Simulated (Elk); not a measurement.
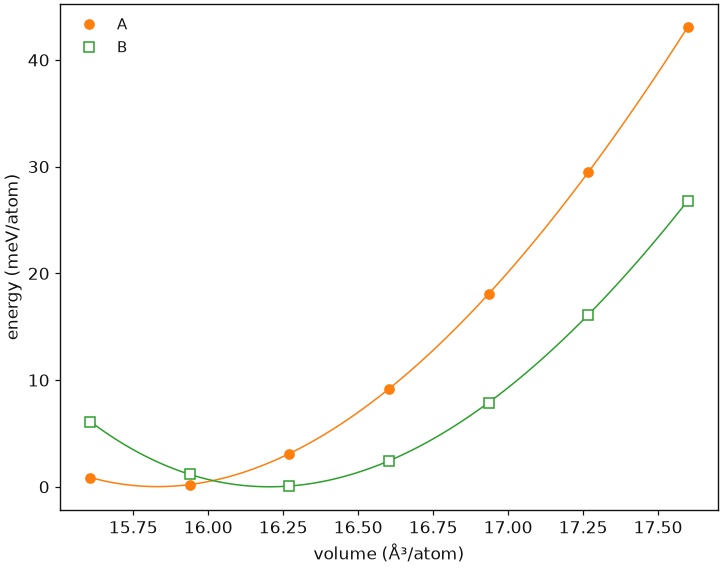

The figure compares two calculations of the energy against volume, each curve from its own zero. The first is for Al, space group Fm-3m (No. 225).

The cell holds 1 atom.

Computed with Elk 11.2.3 (patched build): all-electron LAPW DFT, no spin polarisation; energies at scaled volumes of the given cell, shape and fractions fixed, counted from the fit's minimum, third-order Birch-Murnaghan fit. Level: PBEsol.

- k mesh: 11×11×11
- occupations: Fermi–Dirac
- smearing width: 0.05 eV
- potentials: APW+lo converged
- program settings: rgkmax 10

In the second, the level changes from PBEsol to LDA.

Q: Which of A and B is the second calculation, and what did the change do?

A: A. The equilibrium volume falls from 16.20 to 15.83 Å³/atom (−2.3 %) and the bulk modulus rises from 83.1 to 85.2 GPa (+2.5 %).

V0 and the bulk modulus come from third-order Birch–Murnaghan fits.

Wall times: LDA equation of state, 74 s on 2 threads of Arm Neoverse V2; PBEsol equation of state, 82 s on 2 threads of Arm Neoverse V1. Launch command: `OMP_NUM_THREADS=2 elk`. The times give a sense of scale, and aren't a controlled comparison. The hosts were shared, so the times are rough.
